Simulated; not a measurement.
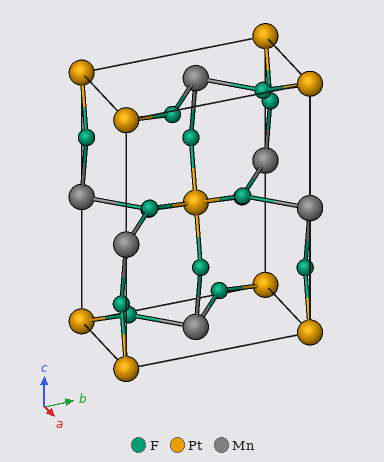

Shown here is a ball-and-stick view of the crystal, taken slightly off an axis. The edges of the cell (the run's own, in a reduced setting) are marked.

```cif
data_structure
_symmetry_space_group_name_H-M 'P 1'
_symmetry_Int_Tables_number 1
_cell_length_a 5.0697
_cell_length_b 5.5577
_cell_length_c 7.5226
_cell_angle_alpha 82.875
_cell_angle_beta 90.000
_cell_angle_gamma 90.000
_cell_volume 210.32
loop_
_atom_site_label
_atom_site_type_symbol
_atom_site_fract_x
_atom_site_fract_y
_atom_site_fract_z
_atom_site_occupancy
F1 F 0.18350 0.70450 0.05550 1
F2 F 0.68350 0.20450 0.55550 1
F3 F 0.61150 0.49950 0.26050 1
F4 F 0.11150 0.99950 0.76050 1
F5 F 0.20500 0.31600 0.44400 1
F6 F 0.70500 0.81600 0.94400 1
F7 F 0.31650 0.79550 0.44450 1
F8 F 0.81650 0.29550 0.94450 1
F9 F 0.88850 0.00050 0.23950 1
F10 F 0.38850 0.50050 0.73950 1
F11 F 0.29500 0.18400 0.05600 1
F12 F 0.79500 0.68400 0.55600 1
Pt1 Pt 0.00000 0.00000 0.00000 1
Pt2 Pt 0.50000 0.50000 0.50000 1
Mn1 Mn 0.50000 0.50000 0.00000 1
Mn2 Mn 0.00000 0.00000 0.50000 1
```

The calculation used an electronic-structure code, DFT, PAW plane waves, PBE+U, with plane waves to 420 eV, k-points about 0.37 Å⁻¹ apart, Fermi-Dirac smearing of 0.015 eV, U = 5.55 eV and J = 0.73 eV on Mn d, collinear spins.

> How large are the site moments, and how do they order?

In the lowest state found: antiferromagnetic (within this cell). Site moments: 1 Mn +4.1 μB and 1 Mn −4.1 μB. The net spin moment of the whole cell is 0.0 μB.

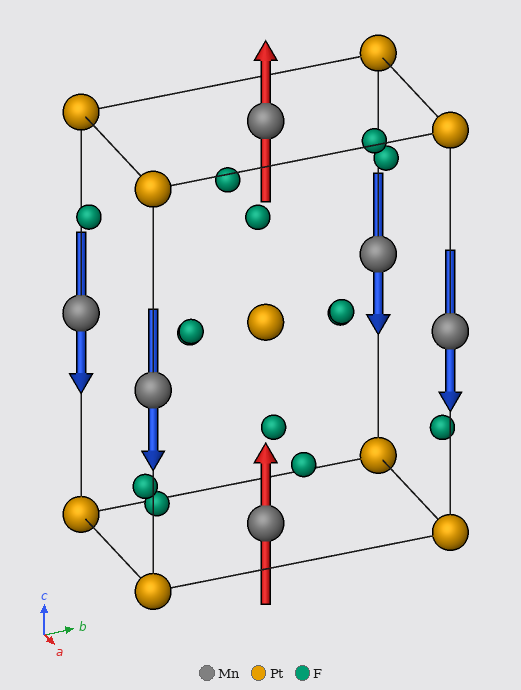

Arrows are the site magnetic moments above 0.25 μB (those induced on non-metal atoms are left out); longer means larger, and red and blue are up and down (without spin-orbit coupling the axis itself is arbitrary).

The model is a structure as deposited in the Crystallography Open Database, scaled to 98.8 % of the listed volume; its atoms and cell weren't optimised. It went into a calculation with the program.

At this level of theory the cell isn't at rest (compressed, at 17 GPa and force components up to 1.2 eV/Å), so its distances can differ from those at equilibrium, the more so the softer the solid, and its magnetic state may change on relaxation.

Timing: the run behind this (16 atoms in its input) needed 2.7 min on 2 threads (processor not recorded). The program was a development build.
